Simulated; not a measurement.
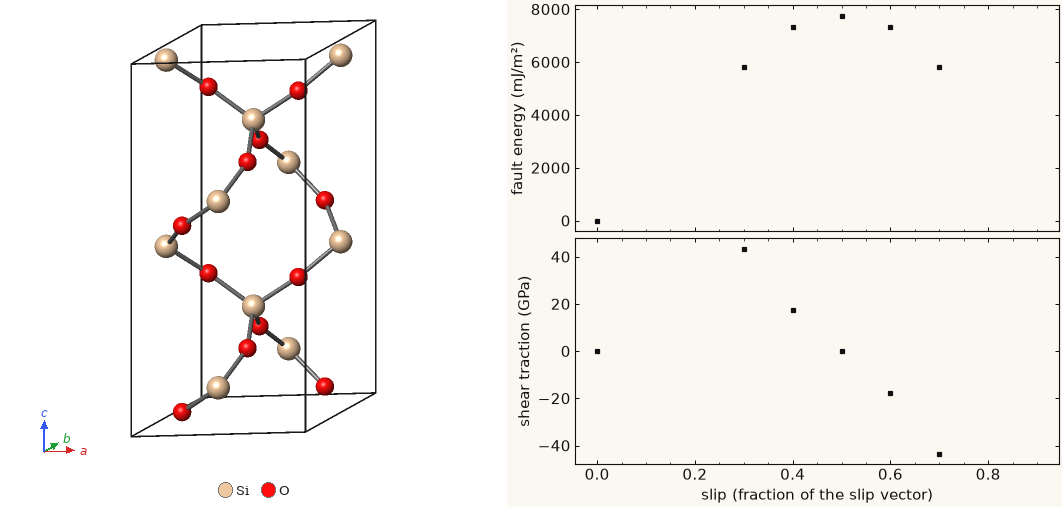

The figure shows the fault energy and shear traction against slip for SiO₂, space group P6_422 (No. 181). The cell is drawn beside the plot.

Starting cell:
```
CELL_PARAMETERS angstrom
-5.05968 0.00000 0.00000
-2.52984 -4.38181 0.00000
0.00000 0.00000 11.08217
ATOMIC_POSITIONS crystal
Si 0.50000 0.50000 0.79167
Si 0.50000 0.50000 0.29167
Si 0.00000 0.50000 0.95833
Si 0.00000 0.50000 0.45833
Si 0.50000 0.00000 0.62500
Si 0.50000 0.00000 0.12500
O 0.20825 0.20825 0.04167
O 0.20825 0.20825 0.54167
O 0.79175 0.41650 0.87500
O 0.79175 0.41650 0.37500
O 0.41650 0.79175 0.70833
O 0.41650 0.79175 0.20833
O 0.79175 0.79175 0.04167
O 0.79175 0.79175 0.54167
O 0.20825 0.58350 0.87500
O 0.20825 0.58350 0.37500
O 0.58350 0.20825 0.70833
O 0.58350 0.20825 0.20833
```

Method: rigid slide of a crystal across a plane by tilting cell vector c, one fault a cell, unrelaxed, by plane-wave density functional theory with PAW datasets, free energies less that of the undisturbed cell; scalar-relativistic. Level: r2SCAN, no spin polarisation.

- wave cutoff: 500 eV
- k mesh: 5×5×2
- occupations: Gaussian
- smearing width: 0.05 eV
- k shift: (0, 0, 0) (mesh steps)
- start: relaxed
- height of the cut: 0 (fraction of cell vector c)
- slip vector: (1, 0) (multiples of cell vectors a and b)

The points at slip 0.6, 0.7, 0.8 and 0.9 follow from computed ones by symmetry.

The points at slip 0.1, 0.2, 0.8 and 0.9 are left out of the plot. What values does the calculation give there?

```csv
slip (fraction of the slip vector),fault energy (mJ/m²),shear traction (GPa)
0.1,910.0,34
0.2,3228.8,53
0.8,3228.8,-53
0.9,910.0,-34
```

Note: gap closes along the scan on a mesh chosen for the insulator; odd k mesh can miss points on the zone edge.

Time and hardware: 6 of the runs behind this (r2SCAN single point; inputs of 18 atoms) needed 12 to 46 s of wall time each (median 34 s), on 2 threads of virtual AMD Turin (Zen 5). Launch command: `dft run input.yaml --threads 2 --pin off --max-ram 5120MiB --backend cpu --events-out ev --progress --plain --runs-dir out`. The hosts were shared, so the times are rough. The program was a development build.
